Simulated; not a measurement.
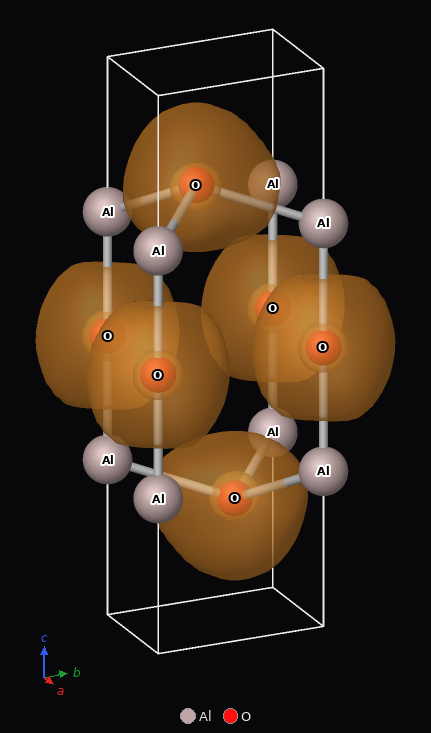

Figure 1: Al₂O₃. Isosurface of the electron localisation function at 0.65 (orange), seen slightly off an axis. Core shells and regions of very low density are left out. Sticks mark near contacts.

Space group P-3m1; a cell that goes back to a database of computed crystals (as listed there, or changed since), not necessarily the ambient phase; not relaxed (largest force 0.5 eV/Å); computed pressure about −8 GPa in this cell.

All numbers below come from DFT LDA, scalar-relativistic, plane waves, PAW.

> Describe the localisation domains.

The ELF exceeds this value in three regions on O in which the atom's valence shell and bonds are merged, counted in one cell of 5 atoms. Any copies at cell faces, edges or corners count once. Along the contacts the grid gives the following. Al–O (1.68 Å): the ELF peaks at about 0.85 in the valence shell of O, 0.7 Å from its nucleus, and is about 0.80 at the midpoint. Al–O (1.84 Å): the ELF peaks at about 0.85 in the valence shell of O, 0.7 Å from its nucleus, and is about 0.80 at the midpoint.

> Does the calculation make it a metal, or give it a gap?

It is gapped, with a Kohn–Sham gap of 2.2 eV at the computed k-points, an upper bound to the gap of this method.

A run of the LDA single point behind this (5 atoms in its input) took 8.6 s of wall time on one thread of Intel Xeon at 2.5 GHz (Skylake/Cascade Lake), with a peak memory of 0.36 GiB. Launch command: `dft run input.yaml --threads 1 --pin off --max-ram 2560MiB --backend cpu --events-out ev --progress --plain --runs-dir out`. The host was shared with other jobs. The program was a development build.
